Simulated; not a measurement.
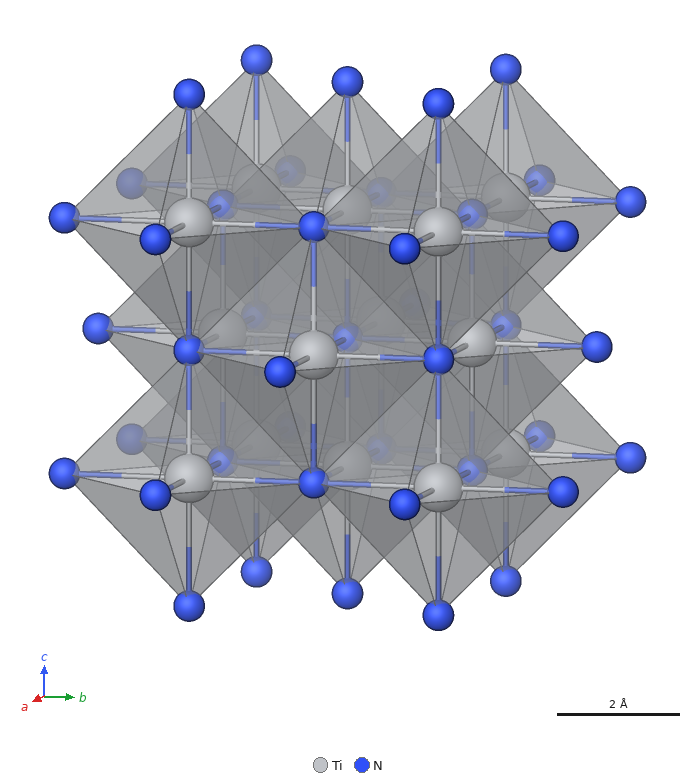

**Figure 1.** The starting structure (polyhedral view of the cell 4 times as large as that of the calculation, set on its symmetry axes, seen slightly off an axis; polyhedra are completed across the faces of the cell). An atom can appear more than once, as a periodic image.

Geometry relaxation, with input and output: TiN

The run: geometry relaxation of TiN (Fm-3m, 2 atoms in the cell). Method and program: DFT PBE, scalar-relativistic, plane waves, PAW, no spin polarisation.

The structure derives from an entry of the Crystallography Open Database.

**Input**
```yaml
crystal:
  lattice:
    - [0.0, 2.119, 2.119]
    - [2.119, 0.0, 2.119]
    - [2.119, 2.119, 0.0]
  atoms:
    - { symbol: Ti, position: [0.0, 0.0, 0.0] }
    - { symbol: "N", position: [0.5, 0.5, 0.5] }
basis:
  ecutwfc: 420
kpoints:
  mp_grid: { grid: [18, 18, 18] }
hamiltonian:
  xc: pbe
scf:
  occupations: { method: gaussian, width: 0.1 }
output:
  forces: true
  stress: true
  eigenvalues: true
relax:
  adjacent_minimum: "off"
  f_tol: 0.005
  max_steps: 80
  cell: { stress_tol: 0.05 }
```

Launched with:
```bash
dft run input.yaml --threads 1 --pin off --max-ram 2560MiB --backend cpu --events-out ev --progress --plain --runs-dir out
```

**The program's output**
```
Engine: dft, aarch64-unknown-linux-gnu
Pseudopotentials: kind: paw
Pseudopotential: Ti, paw, valence charge 12, recommended cutoff 420 eV (normal), Ti.paw
Pseudopotential: N, paw, valence charge 5, recommended cutoff 420 eV (normal), N.paw
Functional definition: PBE
  parameter kappa = 0.804
  parameter beta = 0.06672455060314922
  exchange = pbe_x(kappa = kappa, mu = beta*pi^2/3)
  correlation = pbe_c(beta = beta)
Crystal: 2 atoms, lattice volume = 19.029 Å³
Basis set: ecut = 420 eV, 339 PW (Γ), exchange–correlation on 48×48×48 points (8 copies of the dense FFT grid, shifted against one another)
Bands: 13, of which v1, the nominal top of the filled ones, is band 9 counted from 1 (8 counted from 0)
Symmetry: 48 space group operations
Space group: Fm-3m (ITA 225), of the structure as read, at distance tolerance 2.7e-5 Å
k-points: 195 of 5832
Non-local potential: Ti, projectors of the file, l = 0: 3, l = 1: 2, l = 2: 3, l = 3: 1
Non-local potential: N, projectors of the file, l = 0: 2, l = 1: 2, l = 2: 1
PAW form: soft (Blöchl's): semilocal exchange-correlation on the pseudo side does not see the compensation charge
PAW one-centre angular grid: Ti, 590 points (default); XC on 64 Gauss nodes
PAW one-centre angular grid: N, 110 points (default); XC on 64 Gauss nodes
Initial density: superposition of atomic densities (neutral atoms: chi_scale 0, normalization atom), corrected by the library's trained network
Initial wavefunctions: pseudopotential atomic-orbital guess
Functional: x = pbe(κ = 0.804, μ = 0.2195149727645171), c = pbe(β = 0.06672455060314922)
SCF iter   1: F=—  HF=-2887.109206 eV  |F-HF|=—  |Δ(HF+E_count)|=         —  Δρ=1.76e-3  dr2=3.77e-4  ethr=1.77e-3  ⟨swp⟩=4.4  Hψ=12322  notcnv=0
preconditioner: auto → none  [metal: Δε(μ)=0.038 eV  Ē_g=9.624 eV  σ=0.100 eV  W_gap=0.21  n_scr=8 (ndim 8)  ℏωp=25.5 eV  f_vac=0.000  D(μ)=0.85/eV (n_scr^D=8)  sad-step TF]
SCF iter   2: F=—  HF=-2887.108874 eV  |F-HF|=—  |Δ(HF+E_count)|=   3.32e-4  Δρ=1.06e-3  dr2=1.62e-4  ethr=2.22e-6  ⟨swp⟩=1.3  Hψ=4222  notcnv=0
SCF iter   3: F=—  HF=-2887.108908 eV  |F-HF|=—  |Δ(HF+E_count)|=   3.39e-5  Δρ=1.13e-4  dr2=2.78e-6  ethr=9.51e-7  ⟨swp⟩=2.8  Hψ=3804  notcnv=0
SCF iter   4: F=—  HF=-2887.108907 eV  |F-HF|=—  |Δ(HF+E_count)|=   6.83e-7  Δρ=1.97e-5  dr2=2.74e-8  ethr=1.63e-8  ⟨swp⟩=2.8  Hψ=4055  notcnv=0
iter 5 did not close the SCF: its close was put off for the readings that it lacked (scf_convergence_deferred on its scf_iter line)
SCF iter   5: F=-2887.108907 eV  HF=-2887.108907 eV  |F-HF|=2.05e-9  |Δ(HF+E_count)|=   2.96e-8  Δρ=4.76e-6  dr2=2.76e-9  ethr=1.61e-10  ⟨swp⟩=2.0  Hψ=4145  notcnv=0
SCF iter   6: F=-2887.108907 eV  HF=-2887.108907 eV  |F-HF|=1.68e-11  |Δ(HF+E_count)|=  8.85e-10  Δρ=6.40e-7  dr2=1.92e-11  ethr=1.62e-11  ⟨swp⟩=2.7  Hψ=8175  notcnv=0
SCF 1 converged in 6 iterations: F = -2887.108907 eV  dr2 = 1.92e-11
  greatest PAW one-centre occupation: 0.999 electrons in one spin orbital (limit 2), on the Ti atom at site 0 (counted from 0), in its partial waves of l = 0
relax step   1: F+E_penalty+E_count = -2887.10890690 eV  Δ(F+E_penalty+E_count) = +0.000e0 eV  max|allowed force component| = 7.297e-30 eV/Å  Δτ_max = 0.0000 Å  P = +1.765 GPa  Ω = 19.029 Å³  (6 SCF iters, dr2 threshold 1.00e-7 eV, accepted)
Crystal: 2 atoms, lattice volume = 19.124 Å³
Initial density: handed on by an earlier stage of this run
Initial wavefunctions: those handed on with the density
iter 1 solved again at ethr=1.29e-6 eV; its pass at ethr=3.10e-3 eV (dr2=2.20e-4 eV) is discarded
SCF iter   1: F=—  HF=-2887.109282 eV  |F-HF|=—  |Δ(HF+E_count)|=         —  Δρ=1.02e-3  dr2=2.24e-4  ethr=1.29e-6  ⟨swp⟩=1.0  Hψ=12634  notcnv=0
preconditioner: auto → none  [metal: Δε(μ)=0.037 eV  Ē_g=9.591 eV  σ=0.100 eV  W_gap=0.20  n_scr=8 (ndim 8)  ℏωp=25.5 eV  f_vac=0.000  D(μ)=0.85/eV (n_scr^D=8)]
SCF iter   2: F=—  HF=-2887.109246 eV  |F-HF|=—  |Δ(HF+E_count)|=   3.61e-5  Δρ=3.88e-4  dr2=3.68e-5  ethr=1.29e-6  ⟨swp⟩=1.4  Hψ=2844  notcnv=0
SCF iter   3: F=—  HF=-2887.109240 eV  |F-HF|=—  |Δ(HF+E_count)|=   5.73e-6  Δρ=6.68e-5  dr2=1.10e-6  ethr=2.16e-7  ⟨swp⟩=1.5  Hψ=2665  notcnv=0
iter 4 did not close the SCF: its close was put off for the readings that it lacked (scf_convergence_deferred on its scf_iter line)
SCF iter   4: F=-2887.109240 eV  HF=-2887.109240 eV  |F-HF|=1.01e-9  |Δ(HF+E_count)|=   1.32e-7  Δρ=1.31e-5  dr2=1.22e-8  ethr=6.49e-9  ⟨swp⟩=2.3  Hψ=3169  notcnv=0
iter 5 did not close the SCF: its close was put off for the readings that it lacked (scf_convergence_deferred on its scf_iter line)
SCF iter   5: F=-2887.109240 eV  HF=-2887.109240 eV  |F-HF|=1.99e-10  |Δ(HF+E_count)|=   2.50e-9  Δρ=1.24e-6  dr2=2.52e-10  ethr=7.18e-11  ⟨swp⟩=2.5  Hψ=4105  notcnv=0
SCF iter   6: F=-2887.109240 eV  HF=-2887.109240 eV  |F-HF|=5.46e-12  |Δ(HF+E_count)|=  3.46e-11  Δρ=2.10e-7  dr2=6.54e-12  ethr=1.48e-12  ⟨swp⟩=1.0  Hψ=6667  notcnv=0
SCF 2 converged in 6 iterations: F = -2887.109240 eV  dr2 = 6.54e-12
relax step   2: F+E_penalty+E_count = -2887.10924012 eV  Δ(F+E_penalty+E_count) = -3.332e-4 eV  max|allowed force component| = 2.728e-30 eV/Å  Δτ_max = 0.0000 Å  P = +0.351 GPa  Ω = 19.124 Å³  energy of the carried Pulay correction = -2.876e-4 eV  (6 SCF iters, dr2 threshold 2.00e-7 eV, accepted)
Crystal: 2 atoms, lattice volume = 19.147 Å³
iter 1 solved again at ethr=7.97e-8 eV; its pass at ethr=3.10e-3 eV (dr2=1.36e-5 eV) is discarded
SCF iter   1: F=—  HF=-2887.109195 eV  |F-HF|=—  |Δ(HF+E_count)|=         —  Δρ=2.52e-4  dr2=1.38e-5  ethr=7.97e-8  ⟨swp⟩=1.0  Hψ=12316  notcnv=0
preconditioner: auto → none  [metal: Δε(μ)=0.035 eV  Ē_g=9.587 eV  σ=0.100 eV  W_gap=0.19  n_scr=8 (ndim 8)  ℏωp=25.5 eV  f_vac=0.000  D(μ)=0.86/eV (n_scr^D=8)]
SCF iter   2: F=—  HF=-2887.109195 eV  |F-HF|=—  |Δ(HF+E_count)|=   3.38e-7  Δρ=9.60e-5  dr2=2.26e-6  ethr=7.97e-8  ⟨swp⟩=1.4  Hψ=2848  notcnv=0
iter 3 did not close the SCF: its close was put off for the readings that it lacked (scf_convergence_deferred on its scf_iter line)
SCF iter   3: F=-2887.109194 eV  HF=-2887.109195 eV  |F-HF|=5.42e-8  |Δ(HF+E_count)|=   4.19e-7  Δρ=1.66e-5  dr2=6.83e-8  ethr=1.33e-8  ⟨swp⟩=1.5  Hψ=2662  notcnv=0
iter 4 did not close the SCF: its close was put off for the readings that it lacked (scf_convergence_deferred on its scf_iter line)
SCF iter   4: F=-2887.109194 eV  HF=-2887.109194 eV  |F-HF|=6.46e-11  |Δ(HF+E_count)|=   8.29e-9  Δρ=3.25e-6  dr2=7.53e-10  ethr=4.02e-10  ⟨swp⟩=2.3  Hψ=3170  notcnv=0
iter 5 did not close the SCF: its close was put off for the readings that it lacked (scf_convergence_deferred on its scf_iter line)
SCF iter   5: F=-2887.109194 eV  HF=-2887.109194 eV  |F-HF|=1.14e-11  |Δ(HF+E_count)|=  1.45e-10  Δρ=3.06e-7  dr2=1.54e-11  ethr=4.43e-12  ⟨swp⟩=2.5  Hψ=4093  notcnv=0
SCF iter   6: F=-2887.109194 eV  HF=-2887.109194 eV  |F-HF|=9.09e-13  |Δ(HF+E_count)|=  1.36e-12  Δρ=5.05e-8  dr2=3.79e-13  ethr=1.00e-12  ⟨swp⟩=1.0  Hψ=5850  notcnv=0
SCF 3 converged in 6 iterations: F = -2887.109194 eV  dr2 = 3.79e-13
relax step   3: F+E_penalty+E_count = -2887.10919450 eV  Δ(F+E_penalty+E_count) = +4.562e-5 eV  max|allowed force component| = 1.091e-29 eV/Å  Δτ_max = 0.0000 Å  P = +0.003 GPa  Ω = 19.147 Å³  energy of the carried Pulay correction = -3.593e-4 eV  (6 SCF iters, dr2 threshold 2.00e-7 eV, accepted)
Initial wavefunctions: pseudopotential atomic-orbital guess (no wavefunctions were taken with the density)
iter 1 solved again at ethr=2.19e-9 eV; its pass at ethr=3.10e-3 eV (dr2=3.72e-7 eV) is discarded
SCF iter   1: F=—  HF=-2887.109578 eV  |F-HF|=—  |Δ(HF+E_count)|=         —  Δρ=3.79e-5  dr2=4.72e-8  ethr=2.19e-9  ⟨swp⟩=3.0  Hψ=19142  notcnv=0
preconditioner: auto → none  [metal: Δε(μ)=0.034 eV  Ē_g=9.588 eV  σ=0.100 eV  W_gap=0.19  n_scr=8 (ndim 8)  ℏωp=25.5 eV  f_vac=0.000  D(μ)=0.86/eV (n_scr^D=8)]
SCF iter   2: F=—  HF=-2887.109581 eV  |F-HF|=—  |Δ(HF+E_count)|=   2.71e-6  Δρ=1.79e-5  dr2=7.84e-9  ethr=2.77e-10  ⟨swp⟩=2.0  Hψ=3315  notcnv=0
SCF iter   3: F=—  HF=-2887.109581 eV  |F-HF|=—  |Δ(HF+E_count)|=   2.33e-8  Δρ=2.35e-6  dr2=1.89e-10  ethr=4.61e-11  ⟨swp⟩=2.0  Hψ=3477  notcnv=0
iter 4 did not close the SCF: its close was put off for the readings that it lacked (scf_convergence_deferred on its scf_iter line)
SCF iter   4: F=-2887.109581 eV  HF=-2887.109581 eV  |F-HF|=1.36e-11  |Δ(HF+E_count)|=  4.30e-10  Δρ=4.60e-7  dr2=9.91e-12  ethr=1.11e-12  ⟨swp⟩=2.7  Hψ=4187  notcnv=0
iter 5 did not close the SCF: its close was put off for the readings that it lacked (scf_convergence_deferred on its scf_iter line)
SCF iter   5: F=-2887.109581 eV  HF=-2887.109581 eV  |F-HF|=4.55e-13  |Δ(HF+E_count)|=  1.64e-11  Δρ=4.41e-8  dr2=2.38e-13  ethr=1.00e-12  ⟨swp⟩=1.0  Hψ=2535  notcnv=0
iter 6 did not close the SCF: its close was put off for the readings that it lacked (scf_convergence_deferred on its scf_iter line)
SCF iter   6: F=-2887.109581 eV  HF=-2887.109581 eV  |F-HF|=1.36e-12  |Δ(HF+E_count)|=  4.55e-13  Δρ=4.57e-9  dr2=1.45e-15  ethr=1.00e-12  ⟨swp⟩=1.0  Hψ=2535  notcnv=0
iter 7 did not close the SCF: its close was put off for the readings that it lacked (scf_convergence_deferred on its scf_iter line)
SCF iter   7: F=-2887.109581 eV  HF=-2887.109581 eV  |F-HF|=9.09e-13  |Δ(HF+E_count)|=  9.09e-13  Δρ=7.03e-10  dr2=4.74e-17  ethr=1.00e-12  ⟨swp⟩=1.0  Hψ=2535  notcnv=0
SCF iter   8: F=-2887.109581 eV  HF=-2887.109581 eV  |F-HF|=0.00e0  |Δ(HF+E_count)|=  4.55e-13  Δρ=1.36e-10  dr2=2.68e-18  ethr=1.00e-12  ⟨swp⟩=1.3  Hψ=5953  notcnv=0
SCF 4 converged in 8 iterations: F = -2887.109581 eV  dr2 = 2.68e-18
relax step   4: F+E_penalty+E_count = -2887.10958065 eV  Δ(F+E_penalty+E_count) = -3.862e-4 eV  max|allowed force component| = 2.327e-29 eV/Å  Δτ_max = 0.0000 Å  P = +0.033 GPa  Ω = 19.147 Å³  stress off target by 3.30e-2 GPa  SCF on the basis re-selected at this cell (its energy is not comparable with the rows above)  (8 SCF iters)
```

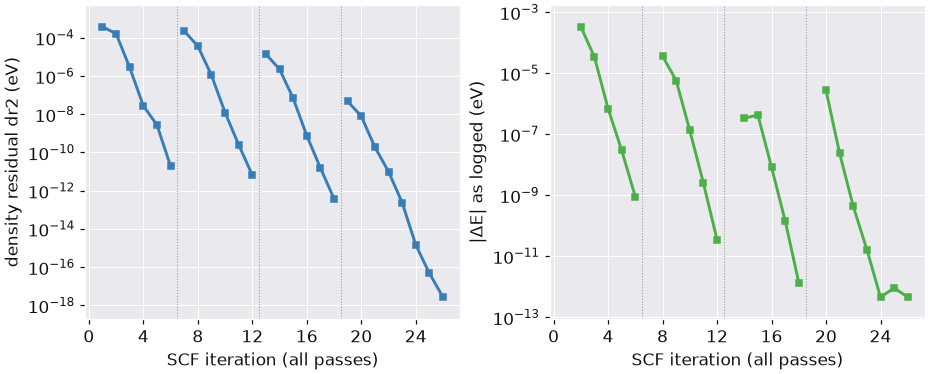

**Figure 2.** Convergence of the self-consistent field: density residual dr2 and size of the energy change against the SCF iteration. The dotted lines part the SCF passes of the relaxation: geometry steps, rejected trials and re-solves on a re-selected basis. The passes take 6, 6, 6 and 8 iterations.

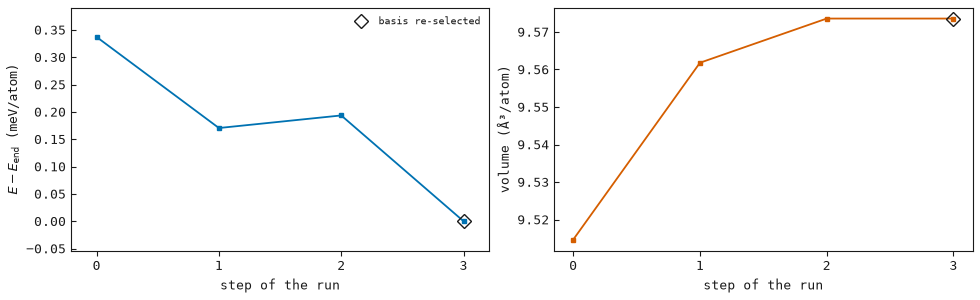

**Figure 3.** Progress of the relaxation, step by step (the first geometry is step 0 here and step 1 in the log). No atom moves by more than 0.005 Å relative to the cell. After 2 geometry steps the energy has fallen by 0.1 meV per atom. All forces vanish by symmetry, so only the cell relaxes. The pressure goes from 1.76 to 0.03 GPa. A last SCF at the same geometry on a re-selected plane-wave basis shifts the energy by −0.2 meV per atom.

```
basis re-selected at this cell: Δ(F+E_penalty+E_count) = -3.862e-4 eV, ΔP = +0.030 GPa vs the last step (what re-selecting the basis moved, of the pressure what is left beyond the Pulay correction that the steps carried, after the strain that the cell walked since its last selection, with what the two solves' SCF thresholds leave and, on support functions, any second-order correction that the steps lacked; it is no measure of the basis error at this ecutwfc). This SCF's stress stands 3.30e-2 GPa from its target on what of the cell is left free (relax.cell.stress_tol is 5.00e-2 GPa) and its largest allowed force component is 2.33e-29 eV/Å (relax.f_tol is 5.00e-3 eV/Å): within both
SCF converged after 8 iterations
Free energy (F): -2887.109581 eV
Harris-Foulkes:  -2887.109581 eV  (|F-HF|=0.00e0)
Internal energy: -2887.105302 eV  (E = F + TS)
E sigma→0 (E₀):  -2887.107441 eV
Entropy (-TS):   -0.004279 eV (-2.139 meV/atom)
Fermi energy:    17.070756 eV
--- Per-component energies (eV) ---
  E_band       = -93.052087
  E_kinetic    = 406.347364
  E_local      = -790.541914  (includes V_loc(G=0)·N_el)
  E_nonlocal   = 51.267394
  E_hartree    = 314.951990
  E_xc         = -159.773954
  E_vxc        = -201.413902  (∫ρ·V_xc dr)
  E_paw        = -1174.003844  (= ΣΔE_a)
  E_vpaw       = -188.615227  (= ΣTr[D̂ρ^β])
  E_aug_tail   = 0.000217  (compensation charges beyond the density's cutoff)
  E_ewald      = -1535.352555
  E_smearing   = -0.004279  (= −TS)
  E_closure    = 0.000000  (closes the sum)
  Σ components = -2887.109581   (vs F -2887.109581, Δ=0.00e0)
--- Forces (eV/Å), atoms counted from 1 ---
  atom   1  Ti    -0.00000000     0.00000000    -0.00000000
  atom   2  N      0.00000000    -0.00000000     0.00000000
  max |Σ_I F_I| component: 3.76e-29 eV/Å
--- Stress (GPa, compression-positive) ---
        0.033018      -0.000000      -0.000000
       -0.000000       0.033018       0.000000
       -0.000000       0.000000       0.033018
  P = ⅓ Tr σ = 0.0330 GPa (0.330 kbar)
--- Band table (eV; the first three rows and the last of 195) ---
  k-point 0: bands = ["-40.7729", "-16.7629", "-16.7629", "-16.7629", "-0.0297", "15.0217", "15.0217", "15.0217", "16.4588", "16.4588", "16.4588", "17.6512", "17.6512"]
  k-point 1: bands = ["-40.7700", "-16.7832", "-16.7646", "-16.7646", "0.0306", "14.6583", "14.7519", "14.7519", "16.5532", "16.5532", "16.6482", "17.9266", "17.9266"]
  k-point 2: bands = ["-40.7617", "-16.8412", "-16.7694", "-16.7694", "0.2069", "13.8774", "14.1893", "14.1893", "16.7539", "16.7539", "16.9671", "18.5819", "18.5819"]
  k-point 194: bands = ["-40.6458", "-17.1587", "-17.1021", "-16.9861", "1.8263", "11.4927", "11.7277", "11.7627", "17.5820", "18.3445", "19.4495", "20.1486", "20.9175"]
--- Relaxed structure (3 steps of the walk, 3 accepted, 1 SCFs on fresh bases) ---
  F+E_penalty+E_count = -2887.10958065 eV   max|allowed force component| = 2.327e-29 eV/Å   (the final SCF, on the basis selected at the relaxed cell)
  cell:  # Å, volume = 19.1472 Å³
    - [6.687675793175463e-34, 2.123365358170958, 2.123365358170958]
    - [2.123365358170958, 5.47752493536276e-34, 2.123365358170958]
    - [2.123365358170958, 2.123365358170958, 1.7196880611022619e-34]
  atoms:
    - { symbol: Ti, position: [-2.366891252244631e-36, 9.467565008972173e-37, 3.0769586279179345e-36] }
    - { symbol: N, position: [0.49999999999999994, 0.49999999999999994, 0.49999999999999994] }
```

**Trajectory as extended XYZ (Å, eV, eV/Å), 4 frames, from step=1 to step=4**
```
2
Lattice="0.0000 2.1190 2.1190 2.1190 0.0000 2.1190 2.1190 2.1190 0.0000" Properties=species:S:1:pos:R:3:forces:R:3 step=1 energy=-2887.10891 pressure_GPa=1.76
Ti    0.0000    0.0000    0.0000    0.0000   0.0000   0.0000
N     2.1190    2.1190    2.1190    0.0000   0.0000   0.0000
2
Lattice="0.0000 2.1225 2.1225 2.1225 0.0000 2.1225 2.1225 2.1225 0.0000" Properties=species:S:1:pos:R:3:forces:R:3 step=2 energy=-2887.10924 pressure_GPa=0.35
Ti    0.0000    0.0000    0.0000    0.0000   0.0000   0.0000
N     2.1225    2.1225    2.1225    0.0000   0.0000   0.0000
2
Lattice="0.0000 2.1234 2.1234 2.1234 0.0000 2.1234 2.1234 2.1234 0.0000" Properties=species:S:1:pos:R:3:forces:R:3 step=3 energy=-2887.10919 pressure_GPa=0.00
Ti    0.0000    0.0000    0.0000    0.0000   0.0000   0.0000
N     2.1234    2.1234    2.1234    0.0000   0.0000   0.0000
2
Lattice="0.0000 2.1234 2.1234 2.1234 0.0000 2.1234 2.1234 2.1234 0.0000" Properties=species:S:1:pos:R:3:forces:R:3 step=4 energy=-2887.10958 pressure_GPa=0.03
Ti    0.0000    0.0000    0.0000    0.0000   0.0000   0.0000
N     2.1234    2.1234    2.1234    0.0000   0.0000   0.0000
```

**Summary**

| quantity | value |
| --- | --- |
| outcome | converged |
| space group (tolerance 0.01 Å) | Fm-3m (225) |
| electrons treated | 17 |
| free energy | −2887.1096 eV |
| Fermi energy | 17.071 eV |
| gap on the k-point mesh | none (metallic) |
| pressure | 0.03 GPa |
| final volume | 19.15 Å³ |
| largest force (length of the vector) at the end | under 0.001 eV/Å |
| final cell | a = 3.003 Å, b = 3.003 Å, c = 3.003 Å, α = 60.00°, β = 60.00°, γ = 60.00° |
| hardware | 1 thread of Arm Neoverse V2, 24 GiB of memory available, shared host |
| wall time | 12 s |
| peak memory | 0.34 GiB |

**Notes**

The cell holds an odd number of electrons but the run has no spin polarisation.
